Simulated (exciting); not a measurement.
The exciting input:

```xml
<input>
  <title>Li2S</title>
  <structure speciespath="./" tshift="false">
    <crystal scale="1">
      <basevect>0.000000000000 5.375325961498 5.375325961498</basevect>
      <basevect>5.375325961498 0.000000000000 5.375325961498</basevect>
      <basevect>5.375325961498 5.375325961498 0.000000000000</basevect>
    </crystal>
    <species speciesfile="S.xml" rmt="1.9">
      <atom coord="0.000000000000 0.000000000000 0.000000000000"/>
    </species>
    <species speciesfile="Li.xml" rmt="1.7">
      <atom coord="0.750000000000 0.750000000000 0.750000000000"/>
      <atom coord="0.250000000000 0.250000000000 0.250000000000"/>
    </species>
  </structure>
  <groundstate do="fromscratch" ngridk="8 8 8" rgkmax="7" gmaxvr="14" lmaxapw="10" lmaxmat="10" lmaxvr="8" xctype="GGA_PBE_SOL" stype="Fermi Dirac" swidth="0.00183747" nempty="12" ValenceRelativity="zora" epsengy="1e-05" epspot="1e-05" maxscl="60" outputlevel="normal"/>
  <properties>
    <bandstructure>
      <plot1d>
        <path steps="80">
          <point coord="0 0 0" label="G"/>
          <point coord="0.5 0 0.5" label="X"/>
          <point coord="0.5 0.25 0.75" label="W"/>
          <point coord="0.375 0.375 0.75" label="K"/>
          <point coord="0 0 0" label="G"/>
          <point coord="0.5 0.5 0.5" label="L"/>
          <point coord="0.625 0.25 0.625" label="U"/>
          <point coord="0.5 0.25 0.75" label="W"/>
          <point coord="0.5 0.5 0.5" label="L"/>
          <point coord="0.375 0.375 0.75" label="K" breakafter="true"/>
          <point coord="0.625 0.25 0.625" label="U"/>
          <point coord="0.5 0 0.5" label="X"/>
        </path>
      </plot1d>
    </bandstructure>
    <dos nwdos="300" winddos="-0.6 0.5" inttype="tetra" ngrdos="100" nsmdos="2"/>
  </properties>
</input>
```

System: antifluorite-type Li2S, space group Fm-3m (No. 225), 3 atoms in the primitive cell.

Method: PBEsol, all-electron LAPW+lo, shipped species files, valence relativity zora, no spin polarisation, no spin-orbit coupling, 8×8×8 k mesh, Fermi-Dirac smearing of 0.05 eV (exciting sodium).

What will the band structure look like? The path is Γ–X–W–K–Γ–L–U–W–L–K|U–X.

The bands leave a gap. The gap along this path is 3.22 eV and indirect, from the valence-band top at Γ to the conduction-band bottom at X; the smallest direct gap is 4.12 eV, at Γ. Three bands meet at the valence-band top at Γ: it is triply degenerate (spin aside). The top valence band spans 1.8 eV and the lowest conduction band 3.0 eV. The direct gaps are 5.62 eV at U, 4.12 eV at Γ and 4.67 eV at X.

LDA, GGA and most meta-GGA functionals understate gaps.

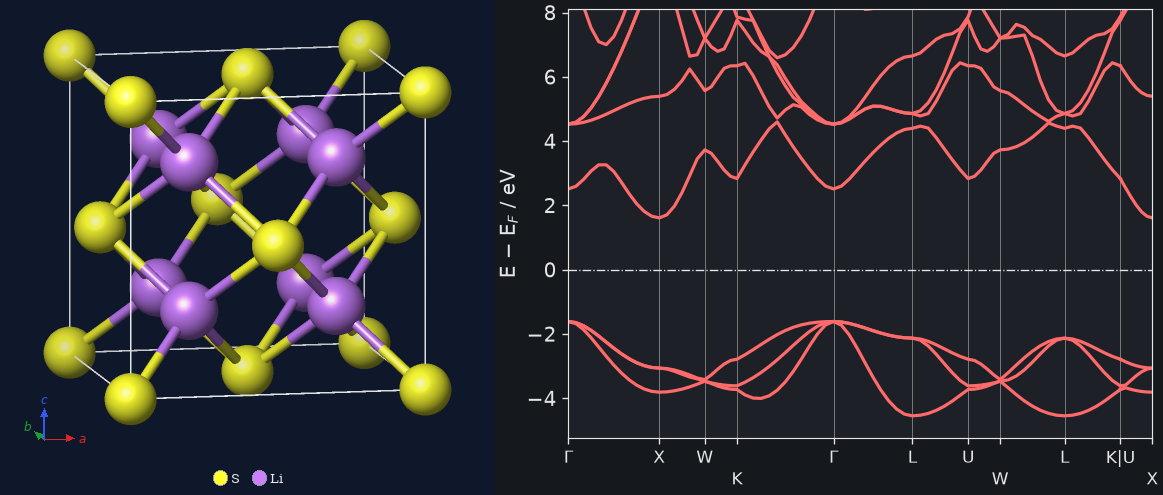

Band structure, beside the structure. Energies are counted from the Fermi level.

Cost: the PBEsol band structure behind this (3 atoms in its input) took 56 s (wall time) on one thread of Intel Xeon 6975P-C (Granite Rapids). Launch command: `OMP_NUM_THREADS=1 exciting_smp`. The host was shared, so the time is rough.
